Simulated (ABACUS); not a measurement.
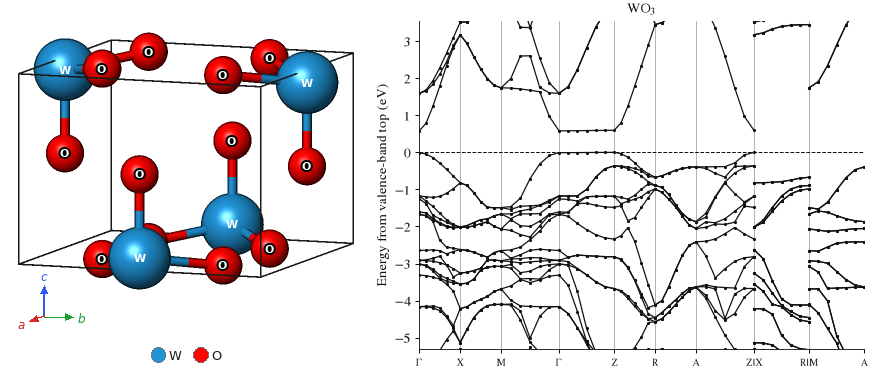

Band structure, beside the structure. Energies are counted from the top of the valence band. The path has few k points, so lines between them are rough.

System: WO3, space group P4/nmm, 8 atoms in the cell.

```cif
data_structure
_symmetry_space_group_name_H-M 'P 1'
_symmetry_Int_Tables_number 1
_cell_length_a 5.3031
_cell_length_b 5.3031
_cell_length_c 3.9348
_cell_angle_alpha 90.000
_cell_angle_beta 90.000
_cell_angle_gamma 90.000
_cell_volume 110.66
loop_
_atom_site_label
_atom_site_type_symbol
_atom_site_fract_x
_atom_site_fract_y
_atom_site_fract_z
_atom_site_occupancy
W1 W 0.00000 0.50000 0.06640 1
W2 W 0.50000 0.00000 0.93360 1
O1 O 0.00000 0.50000 0.50600 1
O2 O 0.50000 0.00000 0.49400 1
O3 O 0.25000 0.25000 0.00000 1
O4 O 0.75000 0.25000 0.00000 1
O5 O 0.75000 0.75000 0.00000 1
O6 O 0.25000 0.75000 0.00000 1
```

Method: PBEsol, SPMS ONCV 1.0 PBE, no spin polarisation, no spin-orbit coupling, 1143 eV cutoff, Fermi-Dirac smearing of 0.05 eV (ABACUS 3.10.1).

Q: Read off the fundamental gap and say whether it is direct.

A: A semiconductor. The gap along this path is 0.58 eV, from the valence-band top at Z to the conduction-band bottom at Γ; the smallest direct gap, at Γ, is only slightly larger at 0.59 eV. At Z the lowest conduction band lies only 0.02 eV higher. At Γ the top valence band lies only 0.01 eV lower.

Q: What are the direct gaps at Z, X and M?

A: The direct gaps are 0.59 eV at Z, 3.99 eV at X and 3.23 eV at M.

The density is read from an earlier self-consistent run, whose mesh may be coarse. The potentials were made for another functional. The cell was measured hot, at 1200 K. Spin-orbit coupling is left out, which matters for W. LDA, GGA and most meta-GGA functionals understate gaps. The usual form of WO3 is monoclinic.

Timing: the ABACUS run behind this (8 atoms in its input, one SCF iteration) took 55 s on 4 MPI ranks of Intel Xeon Platinum 8175M (Skylake/Cascade Lake). Command: `OMP_NUM_THREADS=1 mpirun -np 4 abacus > log`. The host was shared with other jobs, which can slow a run.
